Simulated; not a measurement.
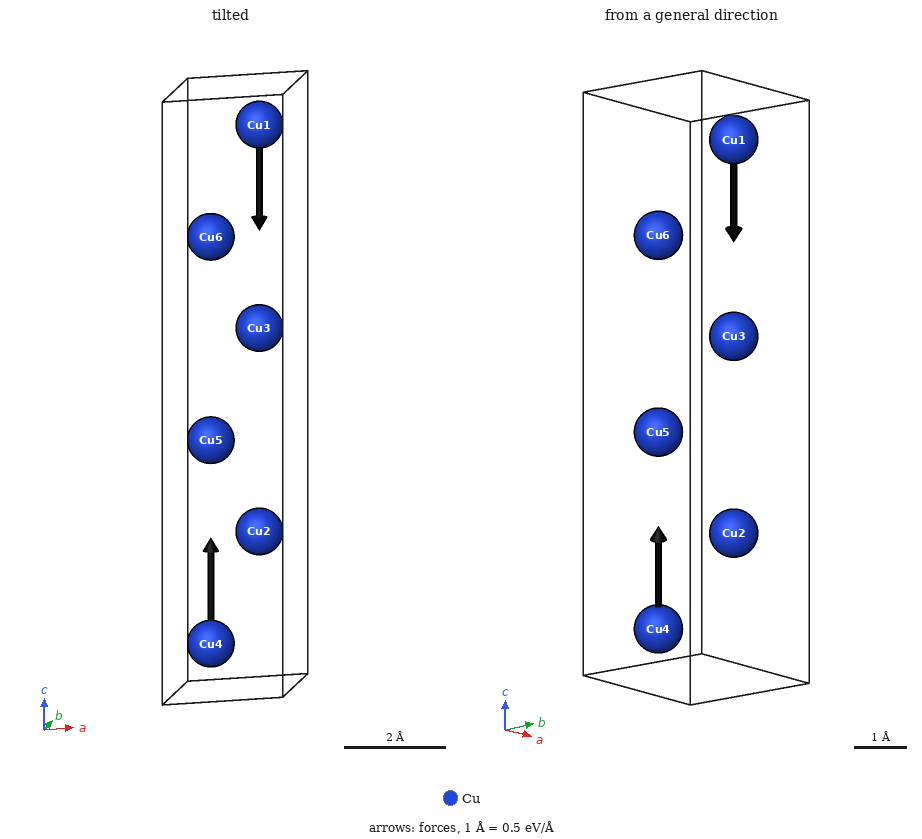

View slightly off an axis and from a general direction, drawn as a spheres-only model. The simulation cell is outlined; an atom on or near a face, edge or corner is repeated at each equivalent position. The arrows are the computed forces on the atoms.

System: Cu. Theory: DFT PBEsol, scalar-relativistic, plane waves, PAW. Numerical settings: a cutoff energy of 420 eV, k-grid 27×27×5, Gaussian smearing of 0.15 eV, no spin polarisation.

Has this structure been optimised to equilibrium?

No. The atoms still feel forces of up to about 0.85 eV/Å, far above a usual threshold of 0.01 to 0.03 eV/Å.

Name the atom under the greatest force.

Cu1 and Cu4, about 0.85 eV/Å.

Origin of the cell: a structure listed in the Materials Project. The crystal was then opened or pressed together across a cut. It went into a calculation with the program.

Run time: the PBEsol single point behind this (6 atoms in its input) took 41 s (wall time) on 2 threads of Intel Xeon Platinum 8259CL (Skylake/Cascade Lake), with a peak memory of 1.3 GiB. The host was shared with other jobs. The program was a development build.
